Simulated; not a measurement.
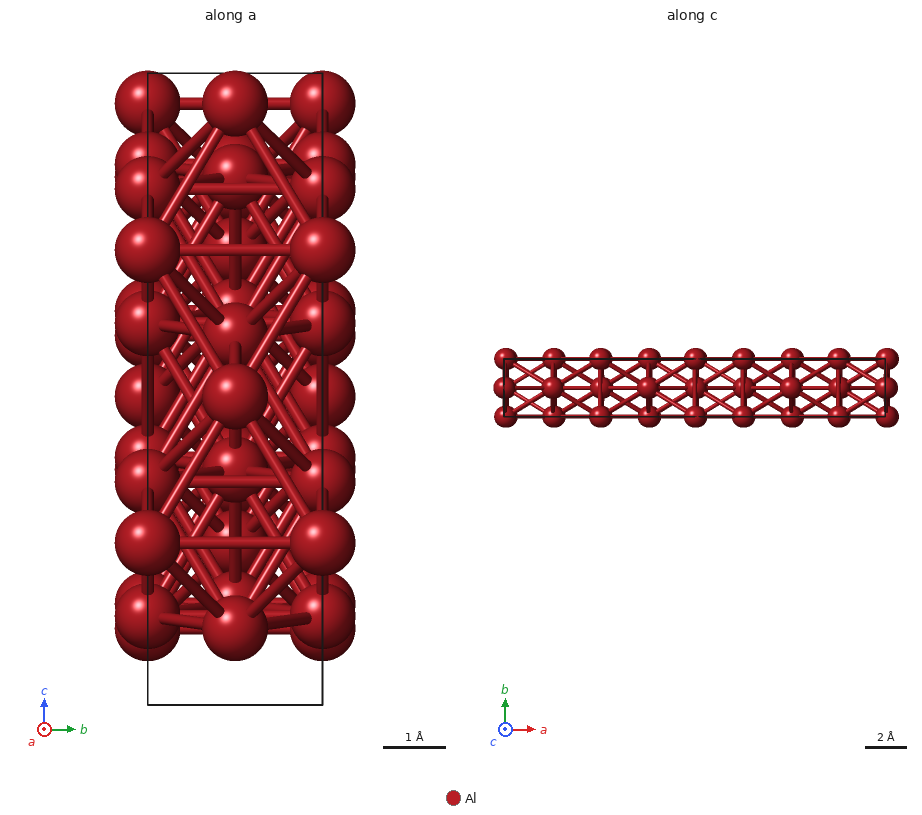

Ball-and-stick representation of a periodic structure, projected along the a axis and along the c axis. One conventional unit cell is outlined, and atoms on its boundary appear in each equivalent place.

Al, space group Cm (No. 8), a = 19.28 Å, b = 2.84 Å, c = 10.55 Å, α = 90.00°, β = 103.72°, γ = 90.00°.

The calculation: unnamed code, DFT PBEsol, scalar-relativistic, plane waves, PAW, with wavefunction cutoff 420 eV, k-points about 0.13 Å⁻¹ apart, Gaussian smearing of 0.15 eV, no spin polarisation.

### Predict the gap.

No gap: in this calculation bands cross the Fermi level.

### What is the computed pressure?

The computed pressure is -2.6 GPa (stretched: it would shrink).

It goes back to a structure listed in the Materials Project. The crystal was then opened or pressed together across a cut. It was run through an electronic-structure code as a DFT input.

At this level of theory the run's own cell isn't at rest (forces up to 0.7 eV/Å), so its distances can differ from those at equilibrium, the more so the softer the solid.

Cost: the PBEsol single point behind this (16 atoms in its input) took 48 s on 2 threads of AMD EPYC 9R45 (Zen 5), with a peak memory of 1.8 GiB. Command: `dft run input.yaml --threads 2 --pin off --max-ram 5120MiB --backend cpu --events-out ev --progress --plain --runs-dir out`. The host was shared, so the time is rough. The program was a development build.
